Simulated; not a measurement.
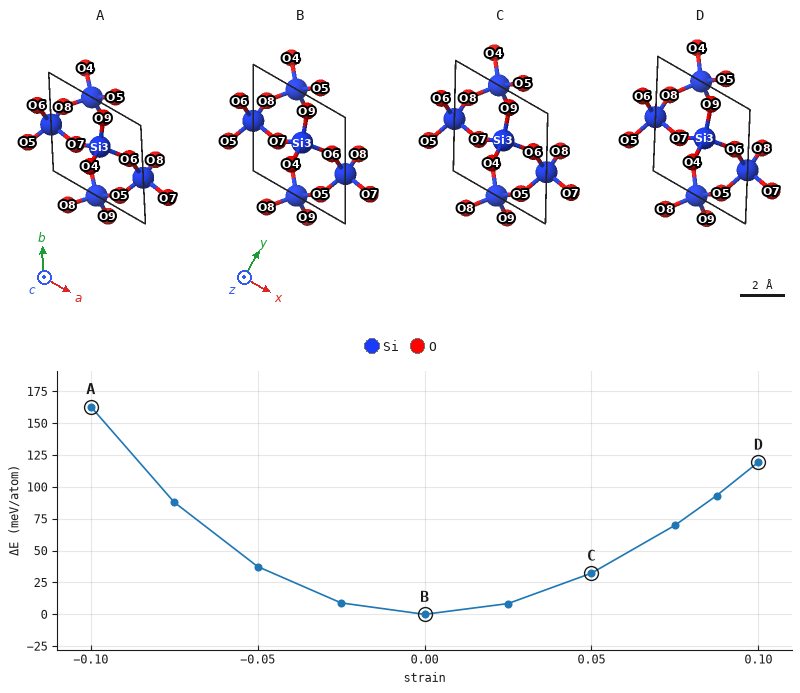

A scan of crystalline SiO₂ (P3_121): the cell is strained along y alone, with the atoms kept at their fractional coordinates. x, y and z are the Cartesian axes of the input. The lettered frames are marked on the plot. A ball-and-stick model of the cell of the calculation, seen along the c axis.

Computed with an electronic-structure code, DFT r2SCAN, scalar-relativistic, plane waves, PAW. (plane-wave cutoff 500 eV; k-point mesh 6 × 6 × 4; occupations gaussian; smearing width 0.05 eV; no spin polarisation). Energies (free energies at the smearing named) are counted from the relaxed crystal.

> Read off the main features of the energy profile.

Of the computed points the lowest is at the strain 0.00, 0.0 meV/atom. At the ends of the scan the energy is 163.1 meV/atom (−0.10) and 119.5 meV/atom (0.10). The distortion takes the space group from P3_121 to C2. At the strain −0.10 the cell of the drawing goes b 4.925 → 4.561 Å, γ 120.0° → 122.7°.

Time and hardware: 10 of the runs behind this (r2SCAN single point; inputs of 9 atoms) needed 6.8 to 9.4 s of wall time each (median 8.1 s), on 2 threads of Intel Xeon 6975P-C (Granite Rapids) or virtual AMD Turin (Zen 5). The hosts were shared with other jobs. The program was a development build.
